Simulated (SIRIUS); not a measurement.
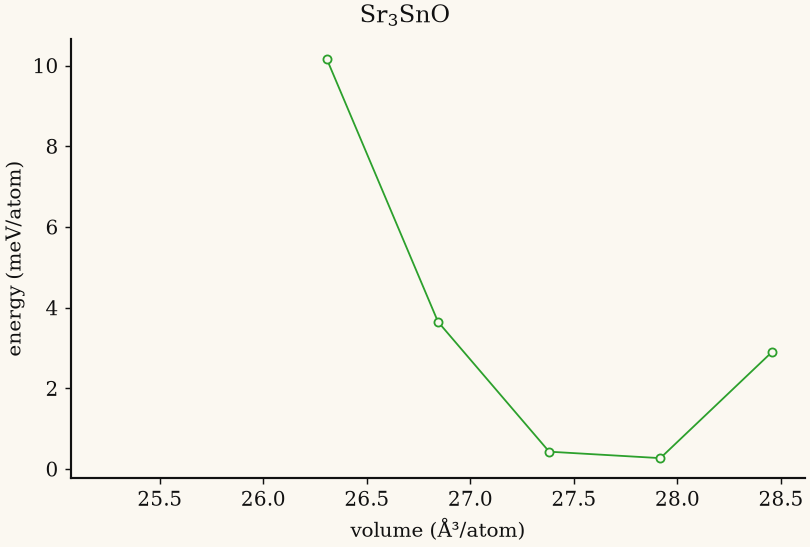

Plotted: energy against volume for Sr₃SnO, space group Pm-3m (No. 221).

Cell as given: a = 5.120 Å, b = 5.120 Å, c = 5.120 Å, α = 90.00°, β = 90.00°, γ = 90.00°; 5 atoms.

Calculation (SIRIUS 7.12.0): all-electron LAPW DFT, no spin polarisation; energies at scaled volumes of the given cell, shape and fractions fixed, counted from the fit's minimum, third-order Birch-Murnaghan fit. Level: PBE.

- k mesh: 5×5×5
- occupations: Fermi–Dirac
- smearing width: 0.05 eV
- potentials: all electron FP LAPW
- program settings: basis apw+lo standard, gk cutoff 4.5 1/bohr, pw cutoff 23 1/bohr

The points at volume 25.23 Å³/atom and 25.77 Å³/atom are left out of the plot. What values does the calculation give there?

| volume (Å³/atom) | energy (meV/atom) |
| --- | --- |
| 25.23 | 34.97 |
| 25.77 | 20.46 |

The PBE equation of state behind this (5 atoms in its input) needed 36 min of wall time on 2 threads of Intel Xeon Platinum 8488C (Sapphire Rapids). The host was shared with other jobs, which can slow a run.
